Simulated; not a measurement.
NaZr4S12 (charge +1): geometry relaxation (part 1 of 3)

- system: NaZr4S12 (defect cell, 17 atoms in the cell, total charge +1)
- method: DFT PBE+D3(BJ), scalar-relativistic, plane waves, PAW, no spin polarisation

The structure derives from a Materials Project entry. It belongs to a series of runs on one base structure; here: Na interstitial, charge +1, atoms relaxed.

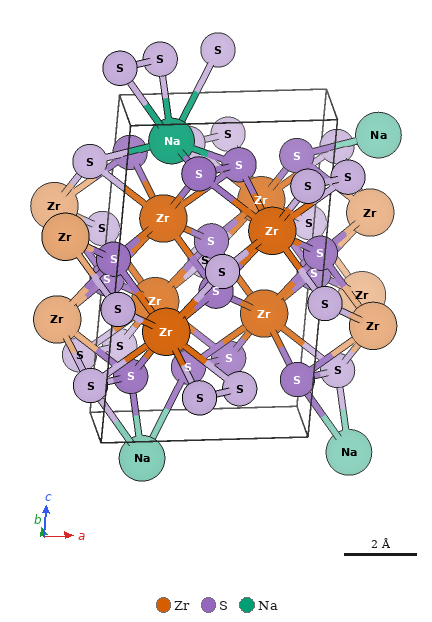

The input geometry (ball-and-stick view of the cell of the calculation, seen at an oblique angle; neighbours outside the cell are drawn fainter).

## Results in brief

```tsv
quantity	value
outcome	converged
electrons treated	128
free energy	−29082.2713 eV
Fermi energy	8.809 eV
gap on the k-point mesh	1.14 eV
final volume	324.27 Å³
largest force (length of the vector) at the end	0.014 eV/Å
hardware	4 threads of Intel Xeon @ 2.50GHz (Skylake/Cascade Lake), 189 GiB of memory available, shared host
wall time	4.4 min (CPU time 16 min)
peak memory	0.95 GiB
```

## Input file
```yaml
crystal:
  lattice:
    - [-5.0855086177, 3.6094684657, -0.0218585681]
    - [-5.0855086177, -3.6094684657, -0.0218585681]
    - [-1.1283848425, 0.0, 8.8280334647]
  atoms:
    - { symbol: Zr, position: [0.7332978439, 0.9832978439, 0.6563621533] }
    - { symbol: Zr, position: [0.2332978439, 0.4832978439, 0.6563621533] }
    - { symbol: Zr, position: [0.2667021561, 0.0167021561, 0.3436378467] }
    - { symbol: Zr, position: [0.7667021561, 0.5167021561, 0.3436378467] }
    - { symbol: S, position: [0.4355105677, 0.6855105677, 0.1642377996] }
    - { symbol: S, position: [0.9355105677, 0.1855105677, 0.1642377996] }
    - { symbol: S, position: [0.5644894323, 0.3144894323, 0.8357622004] }
    - { symbol: S, position: [0.0644894323, 0.8144894323, 0.8357622004] }
    - { symbol: S, position: [0.5061454215, 0.2561454215, 0.4441787293] }
    - { symbol: S, position: [0.0061454215, 0.7561454215, 0.4441787293] }
    - { symbol: S, position: [0.4938545785, 0.7438545785, 0.5558212707] }
    - { symbol: S, position: [0.9938545785, 0.2438545785, 0.5558212707] }
    - { symbol: S, position: [0.3601666546, 0.1101666546, 0.8306170227] }
    - { symbol: S, position: [0.8601666546, 0.6101666546, 0.8306170227] }
    - { symbol: S, position: [0.6398333454, 0.8898333454, 0.1693829773] }
    - { symbol: S, position: [0.1398333454, 0.3898333454, 0.1693829773] }
    - { symbol: Na, position: [0.2350320558, 0.4412417402, 0.9045877361] }
total_charge: 1
basis:
  ecutwfc: 420
  xc_grid: 2
kpoints:
  mp_grid: { grid: [3, 3, 2], shift: [0.0, 0.0, 0.5] }
hamiltonian:
  xc: pbe
  dispersion: d3bj
scf:
  occupations: { method: gaussian, width: 0.02 }
output:
  forces: true
  stress: false
  eigenvalues: true
  write_density: true
  write_potential: true
  elf: true
  volumetric_format: npy
relax:
  adjacent_minimum: "off"
  f_tol: 0.02
  max_steps: 60
```

Launch command:
```bash
dft run input.yaml --threads 4 --pin off --max-ram 10240MiB --backend cpu --events-out ev --progress --plain --runs-dir out
```

## Output
```
Engine: dft, x86_64-unknown-linux-gnu
Pseudopotentials: kind: paw
Pseudopotential: Zr, paw, valence charge 12, recommended cutoff 420 eV (normal), Zr.paw
Pseudopotential: S, paw, valence charge 6, recommended cutoff 420 eV (normal), S.paw
Pseudopotential: Na, paw, valence charge 9, recommended cutoff 420 eV (normal), Na.paw
Functional definition: PBE
  parameter kappa = 0.804
  parameter beta = 0.06672455060314922
  exchange = pbe_x(kappa = kappa, mu = beta*pi^2/3)
  correlation = pbe_c(beta = beta)
Crystal: 17 atoms, lattice volume = 324.273 Å³
Basis set: ecut = 420 eV, 6321 PW (Γ), exchange–correlation on 90×90×120 points (8 copies of the dense FFT grid, shifted against one another)
Bands: 81, of which v1, the nominal top of the filled ones, is band 64 counted from 1 (63 counted from 0)
Symmetry: 1 space group operations
Space group: P1 (ITA 1), of the structure as read, at distance tolerance 6.9e-5 Å
k-points: 9 of 18 (time reversal used)
Non-local potential: Zr, projectors of the file, l = 0: 3, l = 1: 2, l = 2: 2, l = 3: 2
Non-local potential: S, projectors of the file, l = 0: 2, l = 1: 2, l = 2: 2
Non-local potential: Na, projectors of the file, l = 0: 3, l = 1: 2, l = 2: 1
PAW form: soft (Blöchl's): semilocal exchange-correlation on the pseudo side does not see the compensation charge
PAW one-centre angular grid: Zr, 590 points (default); XC on 64 Gauss nodes
PAW one-centre angular grid: S, 110 points (default); XC on 64 Gauss nodes
PAW one-centre angular grid: Na, 110 points (default); XC on 64 Gauss nodes
Initial density: superposition of atomic densities (neutral atoms scaled as one to the charged cell's electrons: chi_scale 0, normalization atom), corrected by the library's trained network
Initial wavefunctions: pseudopotential atomic-orbital guess
Functional: x = pbe(κ = 0.804, μ = 0.2195149727645171), c = pbe(β = 0.06672455060314922)
SCF iter   1: F=—  HF=-29077.723711 eV  |F-HF|=—  |Δ(HF+E_count)|=         —  Δρ=1.50e-2  dr2=2.88e0  ethr=1.77e-3  ⟨swp⟩=6.0  Hψ=2882  notcnv=0  defer=15
preconditioner: auto → Resta (q_TF=auto, 2.337 Å⁻¹)  ε∞=6.3  [insulator: Δε(μ)=0.676 eV  Ē_g=8.384 eV  σ=0.020 eV  W_gap=1.00  n_scr=76 (ndim 8)  ℏωp=19.3 eV  f_vac=0.005  D(μ)=0.00/eV (n_scr^D=0)  ε∞_Penn≈6.3]
SCF iter   2: F=—  HF=-29077.320790 eV  |F-HF|=—  |Δ(HF+E_count)|=   4.03e-1  Δρ=6.56e-3  dr2=6.56e-1  ethr=1.77e-3  ⟨swp⟩=2.0  Hψ=899  notcnv=0  defer=97
SCF iter   3: F=—  HF=-29077.202990 eV  |F-HF|=—  |Δ(HF+E_count)|=   1.18e-1  Δρ=1.59e-3  dr2=2.03e-2  ethr=5.13e-4  ⟨swp⟩=2.9  Hψ=1169  notcnv=0  defer=99
SCF iter   4: F=—  HF=-29077.199590 eV  |F-HF|=—  |Δ(HF+E_count)|=   3.40e-3  Δρ=5.12e-4  dr2=7.63e-4  ethr=1.59e-5  ⟨swp⟩=2.2  Hψ=1201  notcnv=0  defer=105
SCF iter   5: F=—  HF=-29077.199451 eV  |F-HF|=—  |Δ(HF+E_count)|=   1.39e-4  Δρ=1.54e-4  dr2=1.03e-4  ethr=5.96e-7  ⟨swp⟩=2.0  Hψ=1265  notcnv=0  defer=105
SCF iter   6: F=—  HF=-29077.199511 eV  |F-HF|=—  |Δ(HF+E_count)|=   6.02e-5  Δρ=4.53e-5  dr2=1.03e-5  ethr=8.04e-8  ⟨swp⟩=2.0  Hψ=1197  notcnv=0  defer=105
SCF iter   7: F=-29077.199519 eV  HF=-29077.199518 eV  |F-HF|=8.23e-7  |Δ(HF+E_count)|=   7.12e-6  Δρ=1.35e-5  dr2=8.77e-7  ethr=7.81e-9  ⟨swp⟩=17.3  Hψ=6712  notcnv=0
SCF 1 converged in 7 iterations: F = -29077.199519 eV  dr2 = 8.77e-7
  greatest PAW one-centre occupation: 1.005 electrons in one spin orbital (limit 2), on the Na atom at site 16 (counted from 0), in its partial waves of l = 1
relax step   1: F+E_penalty+E_count = -29077.19951904 eV  Δ(F+E_penalty+E_count) = +0.000e0 eV  max|allowed force component| = 7.866e0 eV/Å  Δτ_max = 0.0000 Å  (7 SCF iters, dr2 threshold 1.00e-5 eV, accepted)
Initial density: handed on by an earlier stage of this run
Initial wavefunctions: those handed on with the density
iter 1 solved again at ethr=6.17e-4 eV; its pass at ethr=3.10e-3 eV (dr2=7.90e-1 eV) is discarded
SCF iter   1: F=—  HF=-29080.025901 eV  |F-HF|=—  |Δ(HF+E_count)|=         —  Δρ=1.36e-2  dr2=7.95e-1  ethr=6.17e-4  ⟨swp⟩=1.0  Hψ=2520  notcnv=0  defer=110
preconditioner: auto → Resta (q_TF=auto, 2.337 Å⁻¹)  ε∞=6.1  [insulator: Δε(μ)=1.116 eV  Ē_g=8.575 eV  σ=0.020 eV  W_gap=1.00  n_scr=76 (ndim 8)  ℏωp=19.3 eV  f_vac=0.012  D(μ)=0.00/eV (n_scr^D=0)  ε∞_Penn≈6.1]
SCF iter   2: F=—  HF=-29079.864835 eV  |F-HF|=—  |Δ(HF+E_count)|=   1.61e-1  Δρ=6.50e-3  dr2=1.20e-1  ethr=6.17e-4  ⟨swp⟩=2.2  Hψ=887  notcnv=0  defer=110
SCF iter   3: F=—  HF=-29079.835005 eV  |F-HF|=—  |Δ(HF+E_count)|=   2.98e-2  Δρ=1.73e-3  dr2=1.01e-2  ethr=9.34e-5  ⟨swp⟩=3.0  Hψ=1194  notcnv=0  defer=117
SCF iter   4: F=—  HF=-29079.832991 eV  |F-HF|=—  |Δ(HF+E_count)|=   2.01e-3  Δρ=3.93e-4  dr2=6.11e-4  ethr=7.90e-6  ⟨swp⟩=2.0  Hψ=1171  notcnv=0  defer=117
SCF iter   5: F=—  HF=-29079.833061 eV  |F-HF|=—  |Δ(HF+E_count)|=   6.99e-5  Δρ=1.17e-4  dr2=5.50e-5  ethr=7.81e-8  ⟨swp⟩=16.0  Hψ=7314  notcnv=0
SCF iter   6: F=-29079.833084 eV  HF=-29079.833083 eV  |F-HF|=1.27e-6  |Δ(HF+E_count)|=   2.19e-5  Δρ=3.43e-5  dr2=6.32e-6  ethr=4.30e-8  ⟨swp⟩=12.0  Hψ=6789  notcnv=0
SCF 2 converged in 6 iterations: F = -29079.833084 eV  dr2 = 6.32e-6
[... from here on the iterations of each SCF are left out, up to the last one ...]
relax step   2: F+E_penalty+E_count = -29079.83308406 eV  Δ(F+E_penalty+E_count) = -2.634e0 eV  max|allowed force component| = 4.378e0 eV/Å  Δτ_max = 0.1947 Å  (6 SCF iters, dr2 threshold 1.00e-4 eV, accepted)
preconditioner: auto → Resta (q_TF=auto, 2.337 Å⁻¹)  ε∞=6.0  [insulator: Δε(μ)=1.102 eV  Ē_g=8.617 eV  σ=0.020 eV  W_gap=1.00  n_scr=76 (ndim 8)  ℏωp=19.3 eV  f_vac=0.012  D(μ)=0.00/eV (n_scr^D=0)  ε∞_Penn≈6.0]
SCF 3 converged in 6 iterations: F = -29080.671541 eV  dr2 = 7.57e-6
relax step   3: F+E_penalty+E_count = -29080.67154122 eV  Δ(F+E_penalty+E_count) = -8.385e-1 eV  max|allowed force component| = 2.002e0 eV/Å  Δτ_max = 0.1974 Å  (6 SCF iters, dr2 threshold 1.00e-4 eV, accepted)
preconditioner: auto → Resta (q_TF=auto, 2.337 Å⁻¹)  ε∞=6.0  [insulator: Δε(μ)=1.133 eV  Ē_g=8.629 eV  σ=0.020 eV  W_gap=1.00  n_scr=76 (ndim 8)  ℏωp=19.3 eV  f_vac=0.012  D(μ)=0.00/eV (n_scr^D=0)  ε∞_Penn≈6.0]
SCF 4 converged in 6 iterations: F = -29081.051793 eV  dr2 = 5.79e-6
relax step   4: F+E_penalty+E_count = -29081.05179319 eV  Δ(F+E_penalty+E_count) = -3.803e-1 eV  max|allowed force component| = 5.883e-1 eV/Å  Δτ_max = 0.1948 Å  (6 SCF iters, dr2 threshold 1.00e-4 eV, accepted)
preconditioner: auto → Resta (q_TF=auto, 2.337 Å⁻¹)  ε∞=6.0  [insulator: Δε(μ)=1.180 eV  Ē_g=8.637 eV  σ=0.020 eV  W_gap=1.00  n_scr=76 (ndim 8)  ℏωp=19.3 eV  f_vac=0.012  D(μ)=0.00/eV (n_scr^D=0)  ε∞_Penn≈6.0]
SCF 5 converged in 6 iterations: F = -29081.248111 eV  dr2 = 4.83e-6
relax step   5: F+E_penalty+E_count = -29081.24811089 eV  Δ(F+E_penalty+E_count) = -1.963e-1 eV  max|allowed force component| = 6.041e-1 eV/Å  Δτ_max = 0.1977 Å  (6 SCF iters, dr2 threshold 2.99e-5 eV, accepted)
preconditioner: auto → Resta (q_TF=auto, 2.337 Å⁻¹)  ε∞=6.0  [insulator: Δε(μ)=1.184 eV  Ē_g=8.639 eV  σ=0.020 eV  W_gap=1.00  n_scr=76 (ndim 8)  ℏωp=19.3 eV  f_vac=0.012  D(μ)=0.00/eV (n_scr^D=0)  ε∞_Penn≈6.0]
SCF 6 converged in 6 iterations: F = -29081.380852 eV  dr2 = 3.97e-6
  Residual-converged pass: ⟨swp⟩=1.0  Hψ=765  notcnv=0  max |occ|·‖R‖ = 7.1e-9 eV (tolerance 1.0e-8 eV)  dr2=3.97e-6  dr2_onsite=2.07e-7  max |Δocc| = 0.0e0
relax step   6: F+E_penalty+E_count = -29081.38085194 eV  Δ(F+E_penalty+E_count) = -1.327e-1 eV  max|allowed force component| = 5.173e-1 eV/Å  Δτ_max = 0.2000 Å  (6 SCF iters, dr2 threshold 3.15e-5 eV, accepted)
preconditioner: auto → Resta (q_TF=auto, 2.337 Å⁻¹)  ε∞=6.0  [insulator: Δε(μ)=1.183 eV  Ē_g=8.655 eV  σ=0.020 eV  W_gap=1.00  n_scr=76 (ndim 8)  ℏωp=19.3 eV  f_vac=0.013  D(μ)=0.00/eV (n_scr^D=0)  ε∞_Penn≈6.0]
SCF 7 converged in 5 iterations: F = -29081.503262 eV  dr2 = 2.09e-5
relax step   7: F+E_penalty+E_count = -29081.50326240 eV  Δ(F+E_penalty+E_count) = -1.224e-1 eV  max|allowed force component| = 3.893e-1 eV/Å  Δτ_max = 0.2000 Å  (5 SCF iters, dr2 threshold 1.00e-4 eV, accepted)
preconditioner: auto → Resta (q_TF=auto, 2.337 Å⁻¹)  ε∞=6.0  [insulator: Δε(μ)=1.180 eV  Ē_g=8.668 eV  σ=0.020 eV  W_gap=1.00  n_scr=76 (ndim 8)  ℏωp=19.3 eV  f_vac=0.013  D(μ)=0.00/eV (n_scr^D=0)  ε∞_Penn≈6.0]
SCF 8 converged in 5 iterations: F = -29081.597501 eV  dr2 = 2.73e-5
relax step   8: F+E_penalty+E_count = -29081.59750117 eV  Δ(F+E_penalty+E_count) = -9.424e-2 eV  max|allowed force component| = 2.527e-1 eV/Å  Δτ_max = 0.2000 Å  (5 SCF iters, dr2 threshold 8.58e-5 eV, accepted)
preconditioner: auto → Resta (q_TF=auto, 2.337 Å⁻¹)  ε∞=6.0  [insulator: Δε(μ)=1.168 eV  Ē_g=8.672 eV  σ=0.020 eV  W_gap=1.00  n_scr=76 (ndim 8)  ℏωp=19.3 eV  f_vac=0.012  D(μ)=0.00/eV (n_scr^D=0)  ε∞_Penn≈6.0]
SCF 9 converged in 6 iterations: F = -29081.657105 eV  dr2 = 4.32e-6
  Residual-converged pass: ⟨swp⟩=1.0  Hψ=765  notcnv=0  max |occ|·‖R‖ = 7.1e-9 eV (tolerance 1.0e-8 eV)  dr2=4.32e-6  dr2_onsite=5.51e-7  max |Δocc| = 0.0e0
relax step   9: F+E_penalty+E_count = -29081.65710534 eV  Δ(F+E_penalty+E_count) = -5.960e-2 eV  max|allowed force component| = 1.617e-1 eV/Å  Δτ_max = 0.2000 Å  (6 SCF iters, dr2 threshold 2.69e-5 eV, accepted)
preconditioner: auto → Resta (q_TF=auto, 2.337 Å⁻¹)  ε∞=6.0  [insulator: Δε(μ)=1.154 eV  Ē_g=8.675 eV  σ=0.020 eV  W_gap=1.00  n_scr=76 (ndim 8)  ℏωp=19.3 eV  f_vac=0.012  D(μ)=0.00/eV (n_scr^D=0)  ε∞_Penn≈6.0]
SCF 10 converged in 6 iterations: F = -29081.705241 eV  dr2 = 4.26e-6
  Residual-converged pass: ⟨swp⟩=1.0  Hψ=765  notcnv=0  max |occ|·‖R‖ = 6.9e-9 eV (tolerance 1.0e-8 eV)  dr2=4.26e-6  dr2_onsite=4.64e-7  max |Δocc| = 0.0e0
relax step  10: F+E_penalty+E_count = -29081.70524110 eV  Δ(F+E_penalty+E_count) = -4.814e-2 eV  max|allowed force component| = 1.919e-1 eV/Å  Δτ_max = 0.1948 Å  (6 SCF iters, dr2 threshold 1.07e-5 eV, accepted)
preconditioner: auto → Resta (q_TF=auto, 2.337 Å⁻¹)  ε∞=6.0  [insulator: Δε(μ)=1.144 eV  Ē_g=8.666 eV  σ=0.020 eV  W_gap=1.00  n_scr=76 (ndim 8)  ℏωp=19.3 eV  f_vac=0.011  D(μ)=0.00/eV (n_scr^D=0)  ε∞_Penn≈6.0]
SCF 11 converged in 6 iterations: F = -29081.779479 eV  dr2 = 6.22e-6
relax step  11: F+E_penalty+E_count = -29081.77947860 eV  Δ(F+E_penalty+E_count) = -7.424e-2 eV  max|allowed force component| = 3.700e-1 eV/Å  Δτ_max = 0.1968 Å  (6 SCF iters, dr2 threshold 1.51e-5 eV, accepted)
preconditioner: auto → Resta (q_TF=auto, 2.337 Å⁻¹)  ε∞=6.0  [insulator: Δε(μ)=1.146 eV  Ē_g=8.656 eV  σ=0.020 eV  W_gap=1.00  n_scr=76 (ndim 8)  ℏωp=19.3 eV  f_vac=0.011  D(μ)=0.00/eV (n_scr^D=0)  ε∞_Penn≈6.0]
SCF 12 converged in 5 iterations: F = -29081.880898 eV  dr2 = 4.00e-5
relax step  12: F+E_penalty+E_count = -29081.88089833 eV  Δ(F+E_penalty+E_count) = -1.014e-1 eV  max|allowed force component| = 4.613e-1 eV/Å  Δτ_max = 0.1948 Å  (5 SCF iters, dr2 threshold 1.00e-4 eV, accepted)
preconditioner: auto → Resta (q_TF=auto, 2.337 Å⁻¹)  ε∞=6.0  [insulator: Δε(μ)=1.144 eV  Ē_g=8.650 eV  σ=0.020 eV  W_gap=1.00  n_scr=76 (ndim 8)  ℏωp=19.3 eV  f_vac=0.011  D(μ)=0.00/eV (n_scr^D=0)  ε∞_Penn≈6.0]
SCF 13 converged in 5 iterations: F = -29082.002840 eV  dr2 = 4.07e-5
relax step  13: F+E_penalty+E_count = -29082.00284037 eV  Δ(F+E_penalty+E_count) = -1.219e-1 eV  max|allowed force component| = 5.192e-1 eV/Å  Δτ_max = 0.1949 Å  (5 SCF iters, dr2 threshold 1.00e-4 eV, accepted)
preconditioner: auto → Resta (q_TF=auto, 2.337 Å⁻¹)  ε∞=6.0  [insulator: Δε(μ)=1.145 eV  Ē_g=8.652 eV  σ=0.020 eV  W_gap=1.00  n_scr=76 (ndim 8)  ℏωp=19.3 eV  f_vac=0.010  D(μ)=0.00/eV (n_scr^D=0)  ε∞_Penn≈6.0]
SCF 14 converged in 5 iterations: F = -29082.137856 eV  dr2 = 3.82e-5
relax step  14: F+E_penalty+E_count = -29082.13785590 eV  Δ(F+E_penalty+E_count) = -1.350e-1 eV  max|allowed force component| = 3.974e-1 eV/Å  Δτ_max = 0.1973 Å  (5 SCF iters, dr2 threshold 1.00e-4 eV, accepted)
preconditioner: auto → Resta (q_TF=auto, 2.337 Å⁻¹)  ε∞=6.0  [insulator: Δε(μ)=1.137 eV  Ē_g=8.648 eV  σ=0.020 eV  W_gap=1.00  n_scr=76 (ndim 8)  ℏωp=19.3 eV  f_vac=0.009  D(μ)=0.00/eV (n_scr^D=0)  ε∞_Penn≈6.0]
SCF 15 converged in 5 iterations: F = -29082.244581 eV  dr2 = 3.66e-5
relax step  15: F+E_penalty+E_count = -29082.24458091 eV  Δ(F+E_penalty+E_count) = -1.067e-1 eV  max|allowed force component| = 1.856e-1 eV/Å  Δτ_max = 0.2000 Å  (5 SCF iters, dr2 threshold 9.25e-5 eV, accepted)
preconditioner: auto → Resta (q_TF=auto, 2.337 Å⁻¹)  ε∞=6.0  [insulator: Δε(μ)=1.110 eV  Ē_g=8.638 eV  σ=0.020 eV  W_gap=1.00  n_scr=76 (ndim 8)  ℏωp=19.3 eV  f_vac=0.008  D(μ)=0.00/eV (n_scr^D=0)  ε∞_Penn≈6.0]
SCF 16 converged in 6 iterations: F = -29082.268862 eV  dr2 = 2.22e-6
relax step  16: F+E_penalty+E_count = -29082.26886180 eV  Δ(F+E_penalty+E_count) = -2.428e-2 eV  max|allowed force component| = 8.165e-2 eV/Å  Δτ_max = 0.1581 Å  (6 SCF iters, dr2 threshold 7.51e-6 eV, accepted)
preconditioner: auto → Resta (q_TF=auto, 2.337 Å⁻¹)  ε∞=6.0  [insulator: Δε(μ)=1.141 eV  Ē_g=8.634 eV  σ=0.020 eV  W_gap=1.00  n_scr=76 (ndim 8)  ℏωp=19.3 eV  f_vac=0.008  D(μ)=0.00/eV (n_scr^D=0)  ε∞_Penn≈6.0]
SCF 17 converged in 6 iterations: F = -29082.271319 eV  dr2 = 1.32e-7
relax step  17: F+E_penalty+E_count = -29082.27131894 eV  Δ(F+E_penalty+E_count) = -2.457e-3 eV  max|allowed force component| = 9.891e-3 eV/Å  Δτ_max = 0.0276 Å  (6 SCF iters, dr2 threshold 1.29e-6 eV, accepted)
iter 1 solved again at ethr=1.03e-10 eV; its pass at ethr=3.10e-3 eV (dr2=1.32e-7 eV) is discarded
SCF iter   1: F=—  HF=-29082.271535 eV  |F-HF|=—  |Δ(HF+E_count)|=         —  Δρ=5.67e-6  dr2=1.33e-7  ethr=1.03e-10  ⟨swp⟩=2.0  Hψ=1773  notcnv=0
preconditioner: auto → Resta (q_TF=auto, 2.337 Å⁻¹)  ε∞=6.0  [insulator: Δε(μ)=1.136 eV  Ē_g=8.632 eV  σ=0.020 eV  W_gap=1.00  n_scr=76 (ndim 8)  ℏωp=19.3 eV  f_vac=0.008  D(μ)=0.00/eV (n_scr^D=0)  ε∞_Penn≈6.0]
SCF iter   2: F=—  HF=-29082.271319 eV  |F-HF|=—  |Δ(HF+E_count)|=   2.16e-4  Δρ=2.74e-6  dr2=3.44e-8  ethr=7.81e-11  ⟨swp⟩=7.0  Hψ=4625  notcnv=0
SCF iter   3: F=-29082.271319 eV  HF=-29082.271319 eV  |F-HF|=1.05e-8  |Δ(HF+E_count)|=   2.66e-8  Δρ=1.49e-6  dr2=1.27e-8  ethr=2.69e-11  ⟨swp⟩=6.0  Hψ=4158  notcnv=0
SCF 18 converged in 3 iterations: F = -29082.271319 eV  dr2 = 1.27e-8
relax step  18: F+E_penalty+E_count = -29082.27131901 eV  Δ(F+E_penalty+E_count) = -6.403e-8 eV  max|allowed force component| = 9.925e-3 eV/Å  Δτ_max = 0.0000 Å  (3 SCF iters, accepted)
```

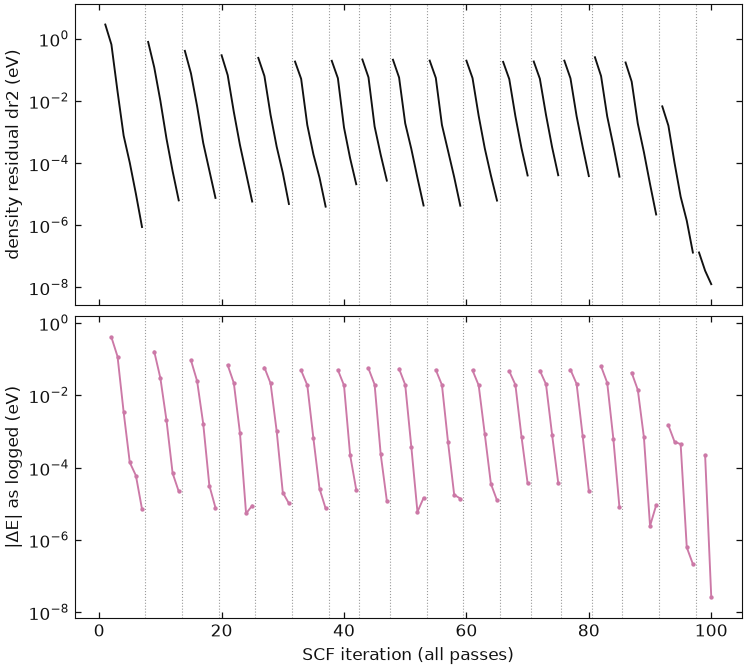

Convergence of the self-consistent field: density residual dr2 and size of the energy change against the SCF iteration. The dotted lines part the SCF passes of the relaxation: geometry steps, rejected trials and re-solves on a re-selected basis. The 18 passes take 3 to 7 iterations each, 100 in all.
